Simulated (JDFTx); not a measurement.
**KI: 7 runs along one coordinate**

System: KI (Fm-3m, 2 atoms in the cell).
Method: Kohn-Sham DFT of a periodic cell, PBE, PseudoDojo-SR-PBE-0.5-standard, no spin polarisation (JDFTx 1.7.0 (patched build)).

The 7 runs differ only in the geometry, by an even scaling of the cell at fixed fractional positions. The structure derives from an entry of the Crystallography Open Database.

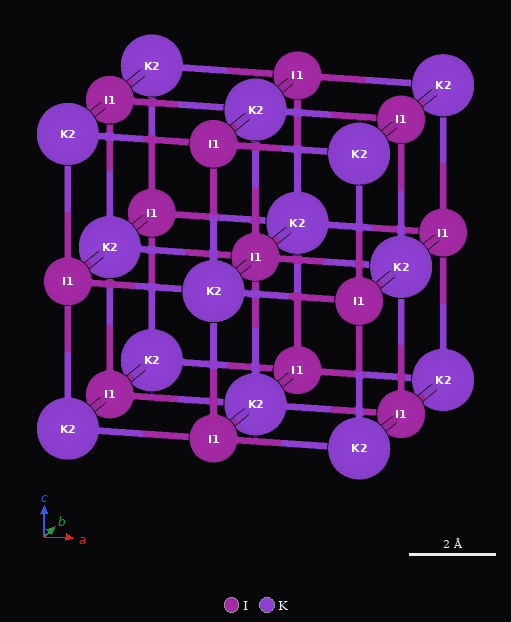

Figure 1. The structure of run 4 (ball-and-stick view of the cell 4 times as large as that of the calculation, set on its symmetry axes, seen slightly off an axis; atoms are numbered from 1 in the order of the input).

**Input of run 4**
```
lattice \
    0.0000000000     6.6759772099     6.6759772099 \
    6.6759772099     0.0000000000     6.6759772099 \
    6.6759772099     6.6759772099     0.0000000000
coords-type Lattice
ion I      0.5000000000     0.5000000000     0.5000000000 1
ion K      0.0000000000     0.0000000000     0.0000000000 1

ion-species pseudo/I.upf
ion-species pseudo/K.upf
elec-cutoff 37 296
elec-ex-corr gga-PBE
kpoint-folding 7 7 7
elec-smearing Fermi 0.0018374661
elec-n-bands 14
electronic-SCF nIterations 100 energyDiffThreshold 1e-09
electronic-minimize nIterations 30 energyDiffThreshold 1e-7
forces-output-coords Cartesian

dump-name run.$VAR
dump End Ecomponents EigStats BandEigs Kpoints Forces Stress
```

Command:
```bash
jdftx -c 1 -i KI.in -o KI.out
```

Lattice vectors (Å) and fractional positions of run 4:
```
   0.000000    3.532775    3.532775
   3.532775    0.000000    3.532775
   3.532775    3.532775    0.000000
I   0.500000  0.500000  0.500000
K   0.000000  0.000000  0.000000
```

Run 2 differs from it as follows:
```diff
-    0.0000000000     6.6759772099     6.6759772099 \
-    6.6759772099     0.0000000000     6.6759772099 \
-    6.6759772099     6.6759772099     0.0000000000
+    0.0000000000     6.5857502413     6.5857502413 \
+    6.5857502413     0.0000000000     6.5857502413 \
+    6.5857502413     6.5857502413     0.0000000000
```

**Results, with one run withheld**

| run | volume per atom (Å³) | free energy per atom, from the lowest run given (meV) | pressure (GPa) | gap on the mesh (eV) |
| --- | --- | --- | --- | --- |
| 1 | 41.445 | 20.58 | 1.52 | 4.11 |
| 2 | 42.327 | ? | ? | ? |
| 3 | 43.209 | 7.59 | 0.86 | 4.01 |
| 4 | 44.091 | 3.65 | 0.58 | 3.96 |
| 5 | 44.973 | 1.17 | 0.32 | 3.91 |
| 6 | 45.854 | 0.00 | 0.10 | 3.87 |
| 7 | 46.736 | 0.00 | −0.11 | 3.83 |

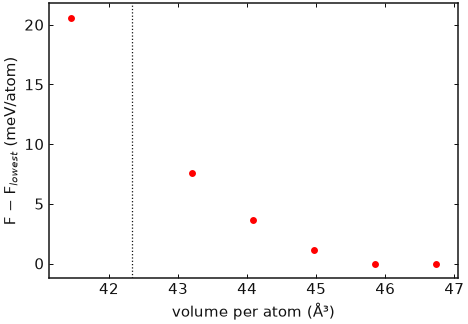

Figure 2. Free energy per atom of the runs given; the dotted line marks run 2.

Fit the runs given and predict run 2.

A cubic polynomial in V^(−2/3) (the Birch–Murnaghan form), fitted to the 6 runs given, misses them by under 0.01 meV per atom. With x = V^(−2/3) − 0.07984 Å⁻², it reads F = 2.8487 + 2641.6 x + 5.9092e+05 x² + 3.04e+06 x³ (meV per atom). At run 2 it gives 13.17 meV per atom, and the run itself gives 13.17. The slope of the fit gives a pressure −dF/dV of 1.17 GPa there, and the run prints 1.17 GPa. The fit has its minimum at 46.292 Å³ per atom, where V d²F/dV² gives 10.6 GPa: the bulk modulus at this level, since symmetry fixes the shape and the positions. The gap on the mesh goes, without turning, from 4.11 eV in run 1 to 3.83 eV in run 7; run 2 has 4.06 eV. These are gaps of this functional on this mesh, which can miss the band edges; they aren't the measured gap.

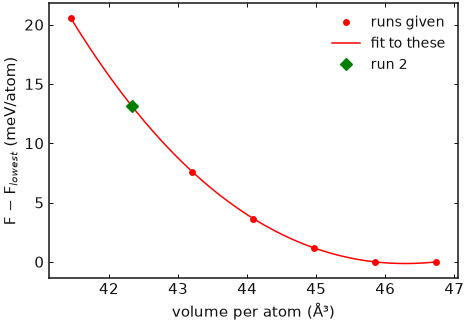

Figure 3. The fit and the withheld run.

**Some lines of the output (run 2)**
```
[...]
unit cell volume = 571.276
     Etot =      -40.1285018027101614
        F =      -40.1285018027121581
	HOMO-LUMO gap: +0.149105
	Optical gap  : +0.149105 at state 0 ( [ +0.000000 +0.000000 +0.000000 ] spin 0 )
```

Notes on the run: WARNING: large normalization error in atomic orbital 2s (integral: 0.980832).

Time and hardware: 7 timed runs behind this (PBE equation of state; inputs of 2 atoms) needed 2.6 to 3.1 min of wall time each (median 2.9 min), on one thread of Arm Neoverse V1. The hosts were shared, so the times are rough.
